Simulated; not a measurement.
Run report: TiCo2, geometry relaxation (part 3 of 3)

TiCo2 (Fd-3m, 6 atoms in the cell); DFT LDA, scalar-relativistic, plane waves, PAW, spin-polarised; cutoff 420 eV, 6×6×6 k-mesh, Gaussian smearing of 0.1 eV, collinear spins. The structure derives from an entry of the Crystallography Open Database.

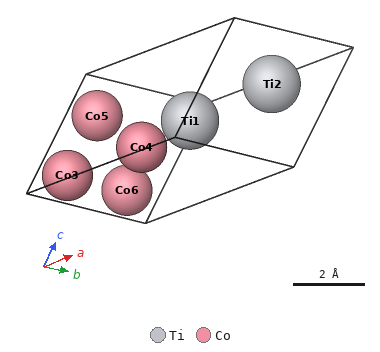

The geometry at step 3 of the log (spheres-only view of the cell of the calculation, seen at an oblique angle; atoms are numbered from 1 in the order of the input).

```
basis re-selected at this cell: Δ(F+E_penalty+E_count) = +4.737e-3 eV, ΔP = -0.126 GPa vs the last step (what re-selecting the basis moved, of the pressure what is left beyond the Pulay correction that the steps carried, after the strain that the cell walked since its last selection, with what the two solves' SCF thresholds leave and, on support functions, any second-order correction that the steps lacked; it is no measure of the basis error at this ecutwfc). This SCF's stress stands 1.42e-1 GPa from its target on what of the cell is left free (relax.cell.stress_tol is 5.00e-1 GPa) and its largest allowed force component is 4.66e-17 eV/Å (relax.f_tol is 5.00e-2 eV/Å): within both
SCF converged after 9 iterations
Magnetization: -0.0000 μB (46.0000 up, 46.0000 down)
Absolute magnetization: 0.0001 μB (∫|ρ↑−ρ↓|, with the PAW one-centre terms)
Spin contamination: 0.0000 ħ² per cell (⟨S²⟩ above its minimum at these occupations)
Per-site moments (μB) at R_I (Å): [(2.5390794328835188e-6, 1.1096280855581364), (2.539079432662923e-6, 1.1096280855581364), (-1.2166524957247382e-5, 0.9462940109171974), (-1.2166524957042888e-5, 0.9462940109171973), (-1.2166524957017572e-5, 0.9462940109171974), (-1.2166524956506086e-5, 0.9462940109171973)]
Free energy (F): -25154.109527 eV
Harris-Foulkes:  -25154.109527 eV  (|F-HF|=2.39e-9)
Internal energy: -25154.063499 eV  (E = F + TS)
E sigma→0 (E₀):  -25154.086513 eV
Entropy (-TS):   -0.046028 eV (-7.671 meV/atom)
Fermi energy:    18.728782 eV
--- Per-component energies (eV) ---
  E_band       = -1157.162445
  E_kinetic    = 2387.564741
  E_local      = -13759.617305  (includes V_loc(G=0)·N_el)
  E_nonlocal   = 1849.878062
  E_hartree    = 5870.006147
  E_xc         = -834.101515
  E_vxc        = -1075.277360  (∫ρ·V_xc dr)
  E_paw        = -7805.787956  (= ΣΔE_a)
  E_vpaw       = -2299.719372  (= ΣTr[D̂ρ^β])
  E_aug_tail   = 0.000330  (compensation charges beyond the density's cutoff)
  E_ewald      = -12864.330907
  E_core_change = 2.324903  (= ΣΔE_core)
  E_smearing   = -0.046028  (= −TS)
  E_closure    = -0.000000  (closes the sum)
  Σ components = -25154.109527   (vs F -25154.109527, Δ=0.00e0)
--- Forces (eV/Å), atoms counted from 1 ---
  atom   1  Ti     0.00000000     0.00000000     0.00000000
  atom   2  Ti    -0.00000000    -0.00000000    -0.00000000
  atom   3  Co     0.00000000    -0.00000000     0.00000000
  atom   4  Co     0.00000000    -0.00000000     0.00000000
  atom   5  Co     0.00000000    -0.00000000    -0.00000000
  atom   6  Co     0.00000000    -0.00000000     0.00000000
  max |Σ_I F_I| component: 1.16e-17 eV/Å
--- Stress (GPa, compression-positive) ---
       -0.142343       0.000000       0.000000
        0.000000      -0.142343       0.000000
        0.000000       0.000000      -0.142343
  P = ⅓ Tr σ = -0.1423 GPa (-1.423 kbar)
--- Band table (eV; the first three rows and the last of 32) ---
  k-point 0 ↑: bands = ["-75.6403", "-75.5342", "-75.5342", "-75.5342", "-39.8010", "-39.4271", "-39.4271", "-39.4271", "-39.2949", "-39.2949", "-39.0851", "-39.0851", "-39.0851", "-39.0734", "-39.0734", "-39.0734", "-37.6911", "-37.5630", "-14.3433", "-14.3433", "-14.3433", "-14.0845", "-14.0845", "-14.0845", "10.2009", "13.4693", "14.3349", "14.3349", "14.3349", "15.2972", "15.2972", "15.2972", "15.5684", "15.5684", "17.2319", "17.2319", "17.8127", "17.8127", "17.8127", "17.9478", "17.9478", "17.9478", "18.0431", "18.0431", "18.1256", "18.1256", "18.1256", "19.6291", "19.6291", "19.6291", "19.7985", "19.7985", "19.7985", "20.1937", "21.5174", "21.5174"]
  k-point 1 ↑: bands = ["-75.6351", "-75.5394", "-75.5342", "-75.5342", "-39.7740", "-39.4231", "-39.4154", "-39.4154", "-39.2883", "-39.2883", "-39.1192", "-39.0972", "-39.0972", "-39.0799", "-39.0799", "-39.0734", "-37.6829", "-37.5694", "-14.3502", "-14.3502", "-14.3412", "-14.0891", "-14.0773", "-14.0773", "10.5364", "13.6059", "14.3965", "14.4053", "14.4053", "15.1079", "15.3834", "15.3834", "15.6409", "15.6409", "17.0627", "17.0627", "17.2673", "17.3991", "17.3991", "17.9512", "17.9512", "17.9636", "18.1094", "18.1537", "18.1537", "18.4746", "18.4746", "18.8064", "19.5278", "19.5278", "19.6291", "19.8451", "19.8451", "21.1443", "21.4393", "21.4393"]
  k-point 2 ↑: bands = ["-75.6224", "-75.5523", "-75.5342", "-75.5342", "-39.7131", "-39.4051", "-39.3923", "-39.3923", "-39.2622", "-39.2622", "-39.2040", "-39.1457", "-39.1457", "-39.0812", "-39.0812", "-39.0734", "-37.6639", "-37.5848", "-14.3629", "-14.3629", "-14.3420", "-14.0930", "-14.0640", "-14.0640", "11.4523", "13.7342", "14.5693", "14.5693", "14.6128", "14.6796", "15.6153", "15.6153", "15.8617", "15.8617", "16.4182", "16.6364", "16.6364", "16.8950", "16.8950", "16.9582", "17.9889", "17.9889", "18.0774", "18.2346", "18.2346", "18.8684", "19.0078", "19.0078", "19.1199", "19.1199", "19.6290", "20.0367", "20.0367", "21.3458", "21.4144", "21.4144"]
  k-point 15 ↓: bands = ["-75.5874", "-75.5874", "-75.5343", "-75.5343", "-39.5429", "-39.5429", "-39.3179", "-39.3179", "-39.2529", "-39.2529", "-39.2197", "-39.2197", "-39.1509", "-39.1509", "-39.0991", "-39.0991", "-37.6224", "-37.6224", "-14.4015", "-14.4015", "-14.2161", "-14.2161", "-14.0285", "-14.0285", "13.4479", "13.4479", "14.5797", "14.5797", "15.3221", "15.3221", "15.5377", "15.5377", "15.6538", "15.6538", "16.0966", "16.0966", "16.5212", "16.5212", "16.6983", "16.6983", "17.0828", "17.0828", "17.7286", "17.7286", "18.4250", "18.4250", "18.9610", "18.9610", "19.6192", "19.6192", "20.1234", "20.1234", "20.9626", "20.9626", "21.1520", "21.1520"]
--- Relaxed structure (4 steps of the walk, 4 accepted, 1 SCFs on fresh bases) ---
  F+E_penalty+E_count = -25154.10952736 eV   max|allowed force component| = 4.664e-17 eV/Å   (the final SCF, on the basis selected at the relaxed cell)
  cell:  # Å, volume = 68.2938 Å³
    - [-1.0190744065791185e-34, 3.2442710890461437, 3.2442710890461437]
    - [3.2442710890461437, 3.2291920258475796e-33, 3.2442710890461437]
    - [3.2442710890461437, 3.2442710890461437, 2.847039123380411e-33]
  atoms:
    - { symbol: Ti, position: [0.49999999999999994, 0.49999999999999994, 0.49999999999999994] }
    - { symbol: Ti, position: [0.7499999999999999, 0.7499999999999999, 0.7499999999999999] }
    - { symbol: Co, position: [0.12499999999999999, 0.12499999999999999, 0.12499999999999999] }
    - { symbol: Co, position: [0.6249999999999999, 0.125, 0.125] }
    - { symbol: Co, position: [0.12499999999999999, 0.12499999999999999, 0.6249999999999999] }
    - { symbol: Co, position: [0.125, 0.6249999999999999, 0.125] }
--- Löwdin populations: 6 sites ---
  site symbol       q [e]    m [muB]
     0     Ti     11.7861     0.0000
     1     Ti     11.7861     0.0000
     2     Co     16.8529    -0.0000
     3     Co     16.8529    -0.0000
     4     Co     16.8529    -0.0000
     5     Co     16.8529    -0.0000
  spilling = 0.011045 (of n_electrons = 92.000000)
```

**Trajectory as extended XYZ (Å, eV, eV/Å), 5 frames, from step=1 to step=5**
```
6
Lattice="0.0000 3.3520 3.3520 3.3520 0.0000 3.3520 3.3520 3.3520 0.0000" Properties=species:S:1:pos:R:3:forces:R:3 step=1 energy=-25153.63158 pressure_GPa=-19.80
Ti    3.3520    3.3520    3.3520    0.0000   0.0000   0.0000
Ti    5.0280    5.0280    5.0280    0.0000   0.0000   0.0000
Co    0.8380    0.8380    0.8380    0.0000   0.0000   0.0000
Co    0.8380    2.5140    2.5140    0.0000   0.0000   0.0000
Co    2.5140    2.5140    0.8380    0.0000   0.0000   0.0000
Co    2.5140    0.8380    2.5140    0.0000   0.0000   0.0000
6
Lattice="0.0000 3.2612 3.2612 3.2612 0.0000 3.2612 3.2612 3.2612 0.0000" Properties=species:S:1:pos:R:3:forces:R:3 step=2 energy=-25154.09995 pressure_GPa=-3.80
Ti    3.2612    3.2612    3.2612    0.0000   0.0000   0.0000
Ti    4.8919    4.8919    4.8919    0.0000   0.0000   0.0000
Co    0.8153    0.8153    0.8153    0.0000   0.0000   0.0000
Co    0.8153    2.4459    2.4459    0.0000   0.0000   0.0000
Co    2.4459    2.4459    0.8153    0.0000   0.0000   0.0000
Co    2.4459    0.8153    2.4459    0.0000   0.0000   0.0000
6
Lattice="0.0000 3.2411 3.2411 3.2411 0.0000 3.2411 3.2411 3.2411 0.0000" Properties=species:S:1:pos:R:3:forces:R:3 step=3 energy=-25154.11407 pressure_GPa=0.72
Ti    3.2411    3.2411    3.2411    0.0000   0.0000   0.0000
Ti    4.8617    4.8617    4.8617    0.0000   0.0000   0.0000
Co    0.8103    0.8103    0.8103    0.0000   0.0000   0.0000
Co    0.8103    2.4308    2.4308    0.0000   0.0000   0.0000
Co    2.4308    2.4308    0.8103    0.0000   0.0000   0.0000
Co    2.4308    0.8103    2.4308    0.0000   0.0000   0.0000
6
Lattice="0.0000 3.2443 3.2443 3.2443 0.0000 3.2443 3.2443 3.2443 0.0000" Properties=species:S:1:pos:R:3:forces:R:3 step=4 energy=-25154.11426 pressure_GPa=-0.02
Ti    3.2443    3.2443    3.2443    0.0000   0.0000   0.0000
Ti    4.8664    4.8664    4.8664    0.0000   0.0000   0.0000
Co    0.8111    0.8111    0.8111    0.0000   0.0000   0.0000
Co    0.8111    2.4332    2.4332    0.0000   0.0000   0.0000
Co    2.4332    2.4332    0.8111    0.0000   0.0000   0.0000
Co    2.4332    0.8111    2.4332    0.0000   0.0000   0.0000
6
Lattice="0.0000 3.2443 3.2443 3.2443 0.0000 3.2443 3.2443 3.2443 0.0000" Properties=species:S:1:pos:R:3:forces:R:3 step=5 energy=-25154.10953 pressure_GPa=-0.14
Ti    3.2443    3.2443    3.2443    0.0000   0.0000   0.0000
Ti    4.8664    4.8664    4.8664    0.0000   0.0000   0.0000
Co    0.8111    0.8111    0.8111    0.0000   0.0000   0.0000
Co    0.8111    2.4332    2.4332    0.0000   0.0000   0.0000
Co    2.4332    2.4332    0.8111    0.0000   0.0000   0.0000
Co    2.4332    0.8111    2.4332    0.0000   0.0000   0.0000
```

The run was set up as follows.

**Input file**
```yaml
crystal:
  lattice:
    - [0.0, 3.352, 3.352]
    - [3.352, 0.0, 3.352]
    - [3.352, 3.352, 0.0]
  atoms:
    - { symbol: Ti, position: [0.5, 0.5, 0.5], spin: -0.03 }
    - { symbol: Ti, position: [0.75, 0.75, 0.75], spin: -0.03 }
    - { symbol: Co, position: [0.125, 0.125, 0.125], spin: 0.12 }
    - { symbol: Co, position: [0.625, 0.125, 0.125], spin: 0.12 }
    - { symbol: Co, position: [0.125, 0.125, 0.625], spin: 0.12 }
    - { symbol: Co, position: [0.125, 0.625, 0.125], spin: 0.12 }
basis:
  ecutwfc: 420
kpoints:
  mp_grid: { grid: [6, 6, 6] }
hamiltonian:
  xc: lda
scf:
  occupations: { method: gaussian, width: 0.1 }
output:
  forces: true
  stress: true
  eigenvalues: true
  populations: true
magnetization:
  spin_polarized: true
relax:
  adjacent_minimum: "off"
  f_tol: 0.05
  max_steps: 80
  cell: { stress_tol: 0.5 }
```

Launch command:
```bash
dft run input.yaml --threads 2 --pin off --max-ram 6144MiB --backend cpu --events-out ev --progress --plain --runs-dir out
```

**Key numbers**

```csv
quantity,value
outcome,converged
space group (tolerance 0.01 Å),Fd-3m (227)
electrons treated,92
free energy,−25154.1095 eV
Fermi energy,18.729 eV
gap on the k-point mesh,none (metallic)
net moment of the cell,0.00 μB
integrated absolute moment,0.00 μB
pressure,−0.14 GPa
final volume,68.29 Å³
largest force (length of the vector) at the end,under 0.001 eV/Å
final cell,"a = 4.588 Å, b = 4.588 Å, c = 4.588 Å, α = 60.00°, β = 60.00°, γ = 60.00°"
hardware,"2 threads of Oxide Virtual Turin-like (Zen 5), 32 GiB of memory available, shared host"
wall time,33 s (CPU time 59 s)
peak memory,0.51 GiB
```

Warnings of the run: starting moments were lost or changed.
